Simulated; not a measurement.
PbS

```yaml
crystal:
  lattice:
    - [4.01121, 0.00000, 0.00000]
    - [-2.00560, 3.47381, 0.00000]
    - [0.00000, 0.00000, 3.76863]
  atoms:
    - { symbol: Pb, position: [0.00000, 0.00000, 0.00000] }
    - { symbol: S, position: [0.66667, 0.33333, 0.50000] }
```

Space group P-6m2; a cell that goes back to a database of computed crystals (as listed there, or changed since), not necessarily the ambient phase.

Theory: Kohn-Sham DFT of a periodic cell, PBE with D3(BJ), built-in PAW.

The density is the valence pseudo-density of a PAW calculation; it isn't the true density close to the nuclei.

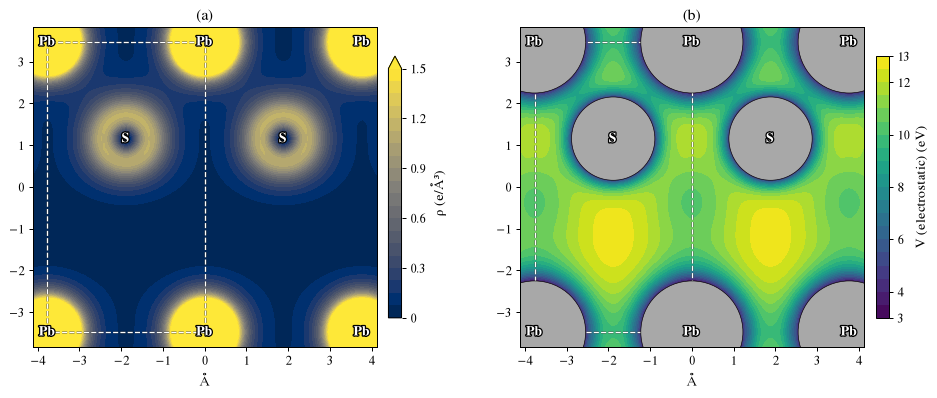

Figure 1. (a) valence pseudo-density; (b) electrostatic potential (local pseudopotential plus Hartree) felt by an electron on the (110) plane of the conventional cell. Grey discs cover the atomic cores in the potential map.

Q: What do the fields say about this system?

A:
- Atoms in the plane: Pb and S.
- Pb–S (2.99 Å): the density is about 0.22 e/Å³ at the midpoint.
- Between the atoms the lowest density in this plane is 0.02 e/Å³.
- Outside the cores the potential energy rises away from the atoms and is highest about 2.3 Å from the nearest atoms; its zero is arbitrary.

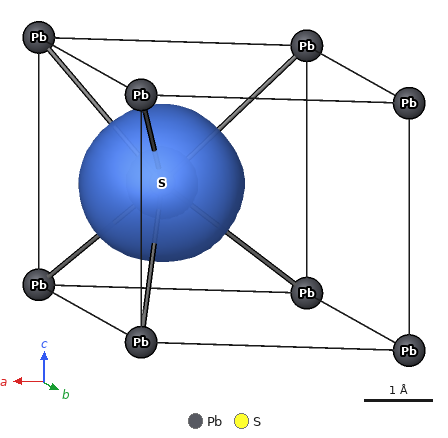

Figure 2. Isosurface of the electron localisation function at 0.7 (blue), seen at an oblique angle. Only the valence region is drawn (cores and ρ < 0.01 e/Å³ removed). Sticks mark near contacts.

Q: What do the ELF domains correspond to?

A: At this value the surface marks out one region wrapped around S (its valence shell), counted in one cell of 2 atoms. Any copies at cell faces, edges or corners count once.


Pb–S (2.99 Å): the ELF peaks at about 0.85 in the valence shell of S, 0.8 Å from its nucleus, and drops to about 0.20 between the two atoms.

Q: Does the calculation make it a metal, or give it a gap?

A: It is metallic or semimetallic at this level of theory: no gap opens.

The PBE+D3(BJ) cell relaxation behind this (2 atoms in its input) took 9.1 s on 2 threads of Arm Neoverse V2, with a peak memory of 0.35 GiB. Launch command: `dft run input.yaml --threads 2 --pin off --max-ram 5632MiB --backend cpu --events-out ev --progress --plain --runs-dir out`. The host was shared, so the time is rough. The program was a development build.
